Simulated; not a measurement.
A point defect in BN. A set of calculations on one system.

Supercell: a = 8.88 Å, b = 8.88 Å, c = 8.88 Å, α = 68.58°, β = 68.58°, γ = 68.58°.

Method: DFT PBE, scalar-relativistic, plane waves, PAW.

Core electrons are frozen (PAW), so the maps are meaningful between the atoms, not at the nuclei.

## 1. The defect

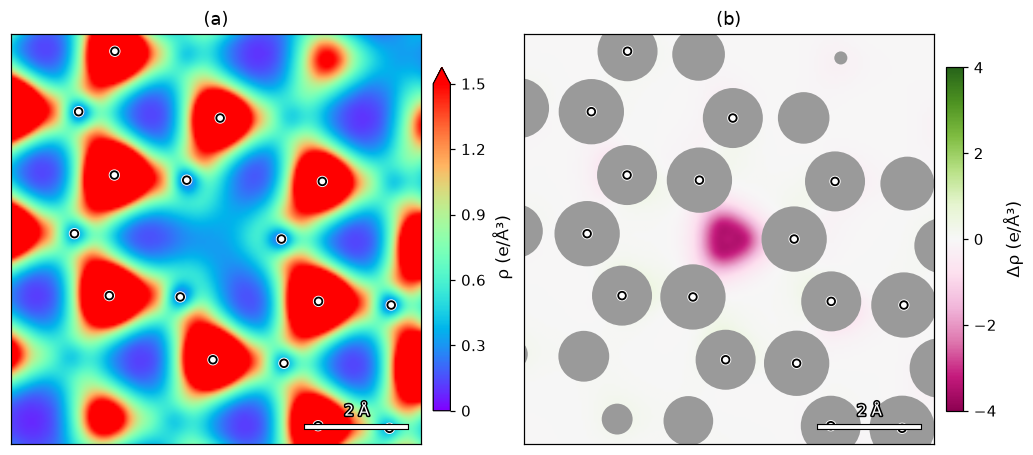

A point defect in BN, in a 64-site supercell (relaxed): (a) valence pseudo-density and (b) its difference from the perfect crystal, on a plane through the defect site (centre) and two of its neighbours; periodic copies of the defect may show near the edges. Circles mark nuclei; grey discs cover the cores in (b).

Host space group R3m; k mesh 3×3×3, Gaussian smearing of 0.05 eV; spin-polarised. The host cell comes from a database of computed structures, not from a measurement. Periodic copies of the defect are only 8.9 Å apart, so its states may overlap. The defect started at one place with small seeded moments; other sites and spin states weren't tried.

**Which defect is it: interstitial Li, interstitial H or a nitrogen vacancy?**

A nitrogen vacancy: the site holds no atom, and the density that its bonds or shells gave is missing. Counted by group (filled d shells left out), the cell holds 5 valence electrons fewer than the perfect one.

## 2. Spin

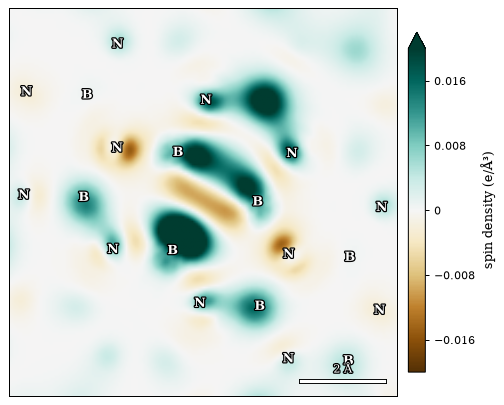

A nitrogen vacancy in BN (64-site supercell, relaxed). Spin density (up less down): a map on a plane through the defect site (centre) and two of its neighbours; periodic copies of the defect may show near the edges.

**How large is the moment, and where does it sit?**

The supercell carries 1.0 μB.
- The unpaired spin is localised: about 80 % of it stands above the even share that like atoms far from the site hold, and about 50 % lies on the three atoms within 1.4 Å of the site, out of 63. The largest shares are on one B atom 1.4 Å from the site (20 %) and two B atoms 1.3 Å from the site (30 % together).
- Shares are sums over atomic cells sized by the Bader volumes.

## 3. States near the Fermi level

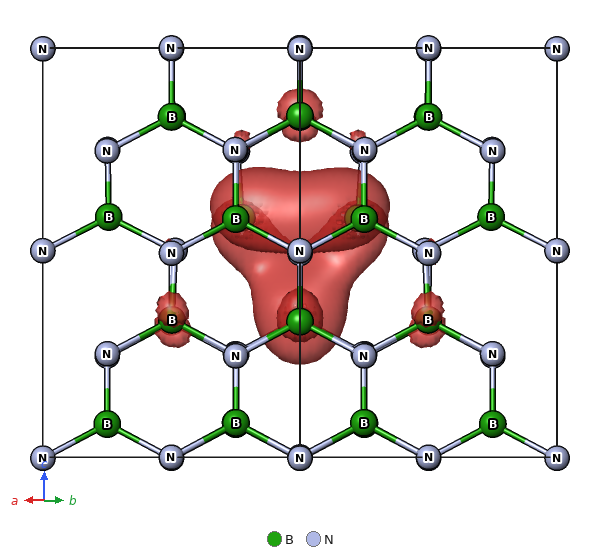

*A nitrogen vacancy in BN (64-site supercell, relaxed). Density of the Kohn–Sham states between +0.25 and +0.48 eV from the Fermi level (set midway between the highest filled and lowest empty level), scaled to one electron: red surface at 0.015 1/Å³, in the supercell (defect at the centre) seen along [110].*

**Describe this state.**

The state is localised: about 70 % of it stands above the even share that like atoms far from the site hold, and about 40 % lies on the three atoms within 1.4 Å of the site, out of 63. The largest shares are on three B atoms 1.3 Å from the site (40 % together) and four N atoms 2.5 Å from the site (20 % together).
Shares are sums over atomic cells sized by the Bader volumes.
Semilocal functionals tend to spread such a state over equivalent atoms; it may sit on fewer of them in truth.
Projected on a minimal set of atomic orbitals, a measure other than the cells, its character is B 2p (85 %) and N 2p (10 %).
The window holds 1 spin-orbital, empty, all of one spin.
The perfect supercell's gap on this k mesh is 4.3 eV (semilocal functionals narrow gaps, and a coarse mesh can miss the band edges).

## 4. Another window

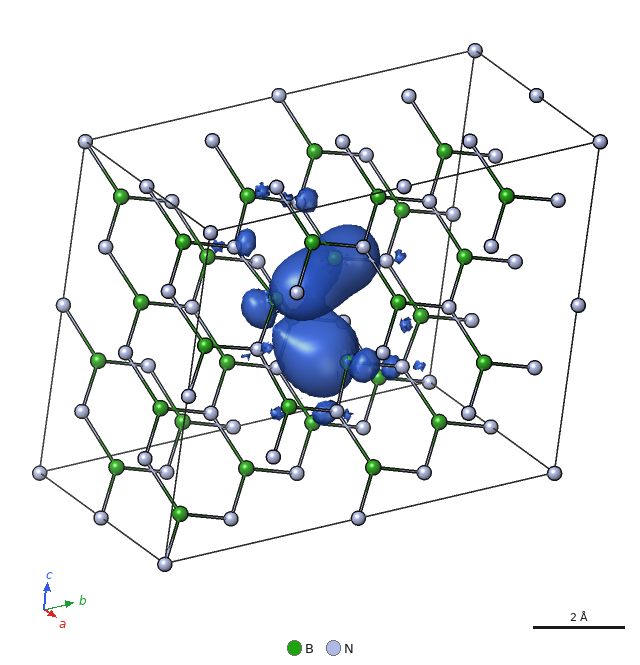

A nitrogen vacancy in BN (64-site supercell, relaxed). Density of the Kohn–Sham states between −0.48 and −0.25 eV from the Fermi level (set midway between the highest filled and lowest empty level), scaled to one electron: blue surface at 0.02 1/Å³, in the supercell (defect at the centre) seen slightly off an axis.

**Describe this state.**

The state is localised: about 75 % of it stands above the even share that like atoms far from the site hold, and about 40 % lies on the three atoms within 1.4 Å of the site, out of 63. The largest shares are on one B atom 1.4 Å from the site (15 %), two B atoms 1.3 Å from the site (25 % together) and four N atoms 2.5 Å from the site (20 % together).
Shares are sums over atomic cells sized by the Bader volumes.
Projected on a minimal set of atomic orbitals, a measure other than the cells, its character is B 2p (75 %) and N 2p (15 %).
The window holds 1 spin-orbital, filled, all of one spin.
The perfect supercell's gap on this k mesh is 4.3 eV (semilocal functionals narrow gaps, and a coarse mesh can miss the band edges).

## 5. Changing the charge

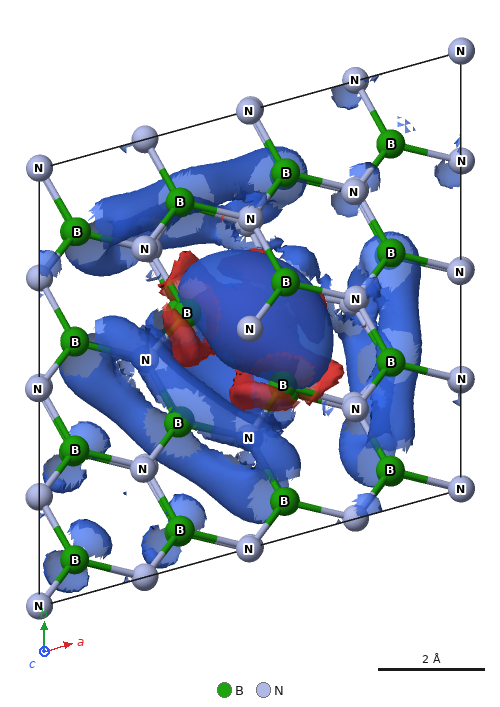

*A nitrogen vacancy in BN (64-site supercell, charge +1 at the neutral defect's positions). Change of density from the neutral defect, for each electron removed, positive where density is lost: blue surfaces at +0.006 and red ones at −0.006 1/Å³, in the supercell (defect at the centre) seen along the c axis (the regions close to the nuclei are left out). Cores are masked to 0.7 Å (B) and 0.6 Å (N).*

Host space group R3m; k mesh 3×3×3, Gaussian smearing of 0.05 eV; spin-polarised; the charge is compensated by a uniform background, with no correction for the cell's size. The host cell comes from a database of computed structures, not from a measurement. Periodic copies of the defect are only 8.9 Å apart, so its states may overlap. The defect started at one place with small seeded moments; other sites and spin states weren't tried.

**Where does the charge come from or go?**

The map is the change of the whole density, so it holds the host's screening as well as the carrier: about 35 % of it stands above the even share that like atoms far from the site hold, and about 20 % lies on the three atoms within 1.4 Å of the site, out of 63. The largest shares are on three B atoms 1.4 Å from the site (20 % together) and three N atoms 2.5 Å from the site (15 % together).
Shares are sums over atomic cells sized by the Bader volumes.
The moment goes from 1.0 to 0.0 μB.
The moment changes by about one μB, so the electron removed is of one spin; this alone doesn't say whether it belongs to the defect or to a host band.

Run times: 3.8 min (neutral defect), 6.2 s (perfect supercell), 45 s (state densities) and 3.7 min (charged defect), on 4 threads of Intel(R) Xeon(R) 6975P-C (Granite Rapids), with other jobs on the host.
